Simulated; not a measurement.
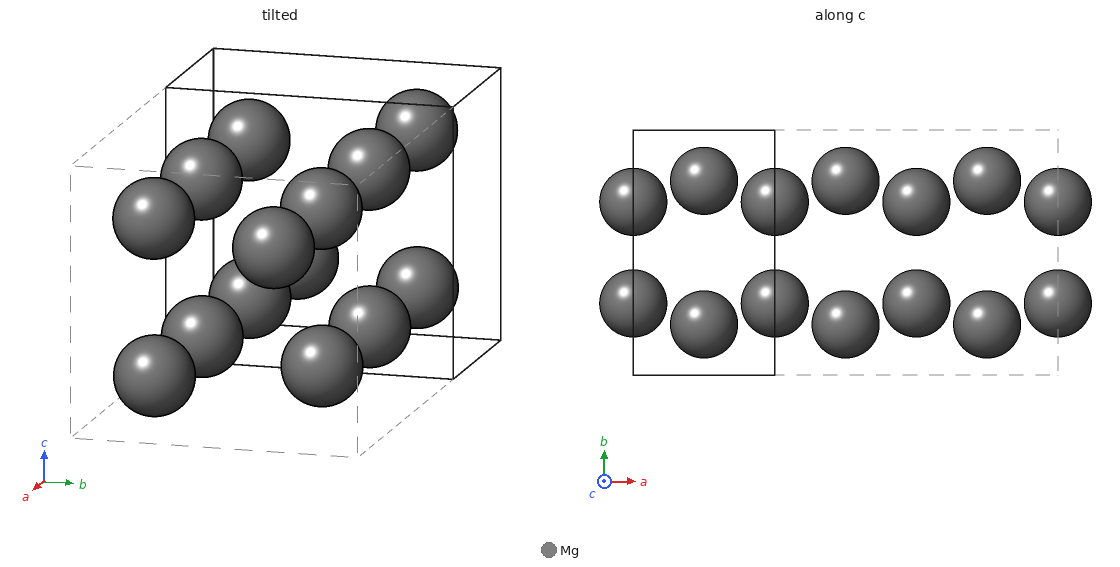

Crystal structure, spheres-only style, seen slightly off an axis and along the c axis. The structure is repeated 3×1×1 times; solid lines mark one conventional unit cell.

Caption:

The element is magnesium. It belongs to space group Cmcm (No. 63) and has a base-centred orthorhombic lattice. The cell holds four atoms.

The structure was taken from a structure as deposited in the Crystallography Open Database. The cell was then strained or its atoms displaced on purpose. A calculation with the program used it as input.

Run time: the PBE single point behind this needed 20 s of wall time on one thread of virtual AMD Turin (Zen 5). Shared host; development build.
